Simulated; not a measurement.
**Single-point calculation, with input and output: SiC (part 1 of 2)**

SiC (slab, 24 atoms in the cell), computed with DFT PBE+D3(BJ), scalar-relativistic, plane waves, PAW, no spin polarisation.

The structure derives from an entry of the Crystallography Open Database. It belongs to a series of runs on one base structure; here: the slab at its places in the relaxed adsorbed structure. Figures and captions count atoms from 1; the log counts them from 0 in places.

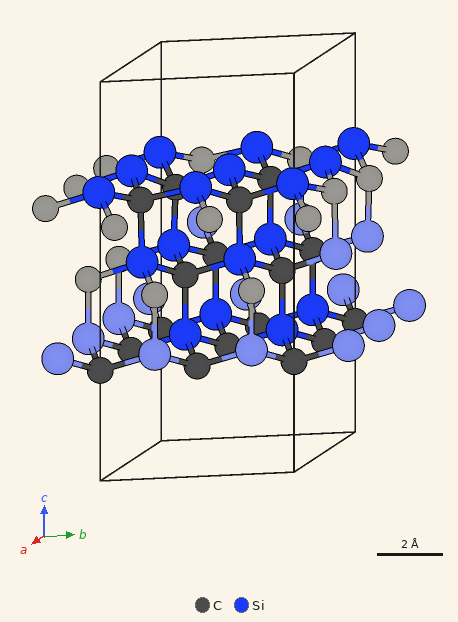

Fig. 1: The structure as given in the input (ball-and-stick view of the cell of the calculation, with the vacuum cut short, seen slightly off an axis; neighbours outside the cell are drawn fainter). Near neighbours in the crystal (not all of them lie inside the picture): C has 3 Si at 1.88 Å; Si has 4 C at 1.84 to 1.97 Å; C has 4 Si at 1.84 to 1.97 Å; Si has 3 C at 1.87 to 1.92 Å.

Summary

```tsv
quantity	value
outcome	converged
electrons treated	96
free energy	−10635.0974 eV
work function, top face	4.50 eV
work function, bottom face	6.57 eV
Fermi energy	−0.892 eV
gap on the k-point mesh	none (metallic)
work function (upper face)	4.50 eV
largest force (length of the vector)	3.179 eV/Å
hardware	2 threads of Arm Neoverse V1, 24 GiB of memory available, shared host
wall time	29 s (CPU time 58 s)
peak memory	1.1 GiB
```

Input
```yaml
crystal:
  lattice:
    - [6.1499993378, 0.0, 0.0]
    - [-3.0749996689, 5.3260556598, 0.0]
    - [0.0, 0.0, 25.746235111]
  atoms:
    - { symbol: C, position: [0.5, 0.0, 0.3107250426] }
    - { symbol: C, position: [0.5, 0.5, 0.3107250426] }
    - { symbol: C, position: [0.0, 0.0, 0.3107250426] }
    - { symbol: C, position: [0.0, 0.5, 0.3107250426] }
    - { symbol: Si, position: [0.1666666667, 0.8333333333, 0.3351045946] }
    - { symbol: Si, position: [0.1666666667, 0.3333333333, 0.3351045946] }
    - { symbol: Si, position: [0.6666666667, 0.8333333333, 0.3351045946] }
    - { symbol: Si, position: [0.6666666667, 0.3333333333, 0.3351045946] }
    - { symbol: C, position: [0.6666666667, 0.8333333333, 0.4082432507] }
    - { symbol: C, position: [0.6666666667, 0.3333333333, 0.4082432507] }
    - { symbol: C, position: [0.1666666667, 0.8333333333, 0.4082432507] }
    - { symbol: C, position: [0.1666666667, 0.3333333333, 0.4082432507] }
    - { symbol: Si, position: [0.3327652116, 0.6675076515, 0.4324007928] }
    - { symbol: Si, position: [0.3344002929, 0.1687986347, 0.4304701223] }
    - { symbol: Si, position: [0.834743715, 0.6675068108, 0.4324018079] }
    - { symbol: Si, position: [0.8315221997, 0.1630342583, 0.4339726935] }
    - { symbol: C, position: [0.8387902982, 0.6668201031, 0.5059444024] }
    - { symbol: C, position: [0.8266034675, 0.1531451324, 0.5105296065] }
    - { symbol: C, position: [0.3280630907, 0.6668213072, 0.5059421221] }
    - { symbol: C, position: [0.340505418, 0.1809672511, 0.5019970882] }
    - { symbol: Si, position: [0.5050226726, 0.5100173769, 0.528288595] }
    - { symbol: Si, position: [0.4805807212, -0.001698139, 0.5311878385] }
    - { symbol: Si, position: [-0.0042350082, 0.4914915981, 0.5308841663] }
    - { symbol: Si, position: [0.0177840224, -0.001704354, 0.5311909413] }
basis:
  ecutwfc: 420
kpoints:
  mp_grid: { grid: [3, 3, 1] }
hamiltonian:
  xc: pbe
  dispersion: d3bj
scf:
  occupations: { method: gaussian, width: 0.05 }
output:
  forces: true
  eigenvalues: true
  write_density: true
  volumetric_format: npy
efield:
  axis: 3
  dipole_correction: true
  ramp_width: 0.04
```

Launched with:
```bash
dft run input.yaml --threads 2 --pin off --max-ram 5120MiB --backend cpu --events-out ev --progress --plain --runs-dir out
```

Output
```
Engine: dft, aarch64-unknown-linux-gnu
Pseudopotentials: kind: paw
Pseudopotential: C, paw, valence charge 4, recommended cutoff 420 eV (normal), C.paw
Pseudopotential: Si, paw, valence charge 4, recommended cutoff 420 eV (normal), Si.paw
Functional definition: PBE
  parameter kappa = 0.804
  parameter beta = 0.06672455060314922
  exchange = pbe_x(kappa = kappa, mu = beta*pi^2/3)
  correlation = pbe_c(beta = beta)
Crystal: 24 atoms, lattice volume = 843.324 Å³
Basis set: ecut = 420 eV, 16485 PW (Γ), exchange–correlation on 90×90×360 points (8 copies of the dense FFT grid, shifted against one another)
Bands: 72, of which v1, the nominal top of the filled ones, is band 48 counted from 1 (47 counted from 0)
Symmetry: 1 space group operations
Space group: P1 (ITA 1), of the structure as read, at distance tolerance 9.4e-5 Å
k-points: 5 of 9 (time reversal used)
Non-local potential: C, projectors of the file, l = 0: 2, l = 1: 2, l = 2: 1
Non-local potential: Si, projectors of the file, l = 0: 2, l = 1: 2, l = 2: 2
PAW form: soft (Blöchl's): semilocal exchange-correlation on the pseudo side does not see the compensation charge
PAW one-centre angular grid: C, 110 points (default); XC on 64 Gauss nodes
PAW one-centre angular grid: Si, 110 points (default); XC on 64 Gauss nodes
Initial density: superposition of atomic densities (neutral atoms: chi_scale 0, normalization atom), corrected by the library's trained network
Initial wavefunctions: pseudopotential atomic-orbital guess
Functional: x = pbe(κ = 0.804, μ = 0.2195149727645171), c = pbe(β = 0.06672455060314922)
SCF iter   1: F=—  HF=-10635.423360 eV  |F-HF|=—  |Δ(HF+E_count)|=         —  Δρ=1.30e-2  dr2=2.52e1  ethr=1.77e-3  p=0.559 e·Å  D=1.20e-1 V/Å  ΔV_dip=-3.09 eV  dr2_dipole=1.01e1  V_vac-E_F(+/−)=4.27/7.36 eV  ⟨swp⟩=14.0  Hψ=2679  notcnv=0  defer=43
efield: sawtooth ramp at fractional position 0.9010 (placed from the atoms, in the widest stretch of the axis that holds none; the zero of the levels goes with the place), width 0.0400; the density the first Hamiltonian is built on has a dipole p = 0.559 e·Å; the dipole correction subtracts the counter field D = 1.20e-1 V/Å, which shifts the + side's vacuum level by -3.09 eV against the − side's; the planar-averaged density in the ramp window peaks in size at 2.4e-6 e/Å³
preconditioner: auto → LDOS  [metal: Δε(μ)=0.014 eV  Ē_g=10.495 eV  σ=0.050 eV  W_gap=0.15  n_scr=92 (ndim 8)  ℏωp=12.5 eV  f_vac=0.621  D(μ)=9.94/eV (n_scr^D=52)  β→1.0]
SCF iter   2: F=—  HF=-10639.938175 eV  |F-HF|=—  |Δ(HF+E_count)|=    4.51e0  Δρ=2.94e-2  dr2=1.28e2  ethr=1.77e-3  p=-0.005 e·Å  D=-1.11e-3 V/Å  ΔV_dip=0.03 eV  dr2_dipole=4.86e1  V_vac-E_F(+/−)=6.15/6.12 eV  ⟨swp⟩=3.8  Hψ=625  notcnv=0  defer=78  recentre
preconditioner: auto → Resta (q_TF=auto, 1.899 Å⁻¹)  ε∞=2.3  [insulator: Δε(μ)=0.934 eV  Ē_g=10.989 eV  σ=0.050 eV  W_gap=1.00  n_scr=92 (ndim 8)  ℏωp=12.5 eV  f_vac=0.624  D(μ)=0.00/eV (n_scr^D=0)  ε∞_Penn≈2.3  vacuum switching on, ρ_ref=8.8e-3 e/Å³  β→0.5]
SCF iter   3: F=—  HF=-10635.480593 eV  |F-HF|=—  |Δ(HF+E_count)|=    4.46e0  Δρ=1.55e-2  dr2=3.36e1  ethr=1.77e-3  p=0.340 e·Å  D=7.30e-2 V/Å  ΔV_dip=-1.88 eV  dr2_dipole=1.26e1  V_vac-E_F(+/−)=4.94/6.82 eV  ⟨swp⟩=3.0  Hψ=602  notcnv=0  defer=84
SCF iter   4: F=—  HF=-10635.144891 eV  |F-HF|=—  |Δ(HF+E_count)|=   3.36e-1  Δρ=6.16e-3  dr2=4.27e0  ethr=1.77e-3  p=0.390 e·Å  D=8.38e-2 V/Å  ΔV_dip=-2.16 eV  dr2_dipole=1.55e0  V_vac-E_F(+/−)=4.72/6.87 eV  ⟨swp⟩=1.0  Hψ=291  notcnv=0  defer=79
SCF iter   5: F=—  HF=-10635.136872 eV  |F-HF|=—  |Δ(HF+E_count)|=   8.02e-3  Δρ=5.65e-3  dr2=2.34e0  ethr=1.77e-3  p=0.400 e·Å  D=8.58e-2 V/Å  ΔV_dip=-2.21 eV  dr2_dipole=7.36e-1  V_vac-E_F(+/−)=4.64/6.85 eV  ⟨swp⟩=1.6  Hψ=359  notcnv=0  defer=63
SCF iter   6: F=—  HF=-10635.127504 eV  |F-HF|=—  |Δ(HF+E_count)|=   9.37e-3  Δρ=4.16e-3  dr2=1.94e0  ethr=1.77e-3  p=0.420 e·Å  D=9.01e-2 V/Å  ΔV_dip=-2.32 eV  dr2_dipole=7.33e-1  V_vac-E_F(+/−)=4.47/6.79 eV  ⟨swp⟩=1.6  Hψ=310  notcnv=0  defer=60
SCF iter   7: F=—  HF=-10635.113974 eV  |F-HF|=—  |Δ(HF+E_count)|=   1.35e-2  Δρ=2.93e-3  dr2=1.12e0  ethr=1.77e-3  p=0.407 e·Å  D=8.73e-2 V/Å  ΔV_dip=-2.25 eV  dr2_dipole=4.33e-1  V_vac-E_F(+/−)=4.47/6.72 eV  ⟨swp⟩=1.2  Hψ=298  notcnv=0  defer=60
SCF iter   8: F=—  HF=-10635.105808 eV  |F-HF|=—  |Δ(HF+E_count)|=   8.17e-3  Δρ=2.63e-3  dr2=6.39e-1  ethr=1.16e-3  p=0.391 e·Å  D=8.40e-2 V/Å  ΔV_dip=-2.16 eV  dr2_dipole=2.30e-1  V_vac-E_F(+/−)=4.47/6.63 eV  ⟨swp⟩=1.2  Hψ=297  notcnv=0  defer=80
SCF iter   9: F=—  HF=-10635.097768 eV  |F-HF|=—  |Δ(HF+E_count)|=   8.04e-3  Δρ=5.56e-4  dr2=2.76e-2  ethr=6.65e-4  p=0.380 e·Å  D=8.16e-2 V/Å  ΔV_dip=-2.10 eV  dr2_dipole=1.02e-2  V_vac-E_F(+/−)=4.50/6.60 eV  ⟨swp⟩=1.0  Hψ=295  notcnv=0  defer=90
SCF iter  10: F=—  HF=-10635.097469 eV  |F-HF|=—  |Δ(HF+E_count)|=   2.99e-4  Δρ=1.67e-4  dr2=5.81e-4  ethr=2.87e-5  p=0.375 e·Å  D=8.06e-2 V/Å  ΔV_dip=-2.07 eV  dr2_dipole=4.17e-5  V_vac-E_F(+/−)=4.51/6.58 eV  ⟨swp⟩=1.2  Hψ=314  notcnv=0  defer=93
SCF iter  11: F=—  HF=-10635.097610 eV  |F-HF|=—  |Δ(HF+E_count)|=   1.41e-4  Δρ=2.16e-4  dr2=4.90e-3  ethr=6.05e-7  p=0.376 e·Å  D=8.08e-2 V/Å  ΔV_dip=-2.08 eV  dr2_dipole=1.86e-3  V_vac-E_F(+/−)=4.49/6.57 eV  ⟨swp⟩=2.0  Hψ=490  notcnv=0  defer=93
SCF iter  12: F=—  HF=-10635.097584 eV  |F-HF|=—  |Δ(HF+E_count)|=   2.60e-5  Δρ=2.15e-4  dr2=8.46e-4  ethr=6.05e-7  p=0.375 e·Å  D=8.05e-2 V/Å  ΔV_dip=-2.07 eV  dr2_dipole=5.98e-6  V_vac-E_F(+/−)=4.50/6.57 eV  ⟨swp⟩=2.6  Hψ=383  notcnv=0  defer=93
SCF iter  13: F=—  HF=-10635.097570 eV  |F-HF|=—  |Δ(HF+E_count)|=   1.42e-5  Δρ=1.69e-4  dr2=1.16e-3  ethr=6.05e-7  p=0.375 e·Å  D=8.04e-2 V/Å  ΔV_dip=-2.07 eV  dr2_dipole=2.83e-4  V_vac-E_F(+/−)=4.50/6.57 eV  ⟨swp⟩=2.0  Hψ=328  notcnv=0  defer=93
SCF iter  14: F=—  HF=-10635.097546 eV  |F-HF|=—  |Δ(HF+E_count)|=   2.44e-5  Δρ=9.88e-5  dr2=7.77e-4  ethr=6.05e-7  p=0.376 e·Å  D=8.06e-2 V/Å  ΔV_dip=-2.08 eV  dr2_dipole=2.66e-4  V_vac-E_F(+/−)=4.50/6.57 eV  ⟨swp⟩=1.0  Hψ=267  notcnv=0  defer=93
SCF iter  15: F=—  HF=-10635.097549 eV  |F-HF|=—  |Δ(HF+E_count)|=   3.51e-6  Δρ=5.49e-5  dr2=2.85e-4  ethr=6.05e-7  p=0.376 e·Å  D=8.06e-2 V/Å  ΔV_dip=-2.07 eV  dr2_dipole=1.01e-4  V_vac-E_F(+/−)=4.50/6.57 eV  ⟨swp⟩=1.0  Hψ=267  notcnv=0  defer=93
SCF iter  16: F=—  HF=-10635.097545 eV  |F-HF|=—  |Δ(HF+E_count)|=   4.56e-6  Δρ=1.36e-5  dr2=4.22e-6  ethr=2.97e-7  p=0.375 e·Å  D=8.05e-2 V/Å  ΔV_dip=-2.07 eV  dr2_dipole=5.12e-7  V_vac-E_F(+/−)=4.50/6.57 eV  ⟨swp⟩=1.2  Hψ=269  notcnv=0  defer=93
SCF iter  17: F=—  HF=-10635.097416 eV  |F-HF|=—  |Δ(HF+E_count)|=   1.28e-4  Δρ=1.89e-5  dr2=3.30e-5  ethr=4.40e-9  p=0.375 e·Å  D=8.05e-2 V/Å  ΔV_dip=-2.07 eV  dr2_dipole=1.15e-5  V_vac-E_F(+/−)=4.50/6.57 eV  ⟨swp⟩=2.2  Hψ=619  notcnv=0  defer=93
SCF iter  18: F=—  HF=-10635.097416 eV  |F-HF|=—  |Δ(HF+E_count)|=   5.72e-8  Δρ=1.09e-5  dr2=2.35e-6  ethr=4.40e-9  p=0.375 e·Å  D=8.05e-2 V/Å  ΔV_dip=-2.07 eV  dr2_dipole=3.56e-8  V_vac-E_F(+/−)=4.50/6.57 eV  ⟨swp⟩=1.8  Hψ=359  notcnv=0  defer=93
SCF iter  19: F=—  HF=-10635.097416 eV  |F-HF|=—  |Δ(HF+E_count)|=   8.22e-8  Δρ=4.02e-6  dr2=2.99e-7  ethr=2.45e-9  p=0.375 e·Å  D=8.05e-2 V/Å  ΔV_dip=-2.07 eV  dr2_dipole=2.50e-8  V_vac-E_F(+/−)=4.50/6.57 eV  ⟨swp⟩=1.0  Hψ=267  notcnv=0  defer=93
SCF iter  20: F=-10635.097416 eV  HF=-10635.097416 eV  |F-HF|=4.46e-8  |Δ(HF+E_count)|=   8.71e-8  Δρ=2.34e-6  dr2=9.75e-8  ethr=1.04e-10  p=0.375 e·Å  D=8.05e-2 V/Å  ΔV_dip=-2.07 eV  dr2_dipole=1.38e-10  V_vac-E_F(+/−)=4.50/6.57 eV  ⟨swp⟩=36.2  Hψ=3479  notcnv=0
SCF 1 converged in 20 iterations: F = -10635.097416 eV  dr2 = 9.75e-8
  greatest PAW one-centre occupation: 0.668 electrons in one spin orbital (limit 2), on the C atom at site 3 (counted from 0), in its partial waves of l = 0
```

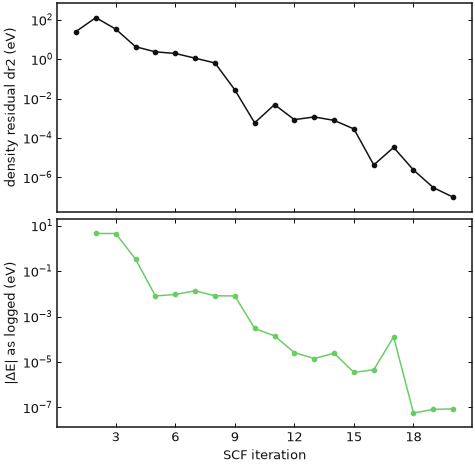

Fig. 2: Convergence of the self-consistent field: density residual dr2 and size of the energy change against the SCF iteration. The residual falls unevenly and jumps up by a factor of two or more 3 times on the way down.
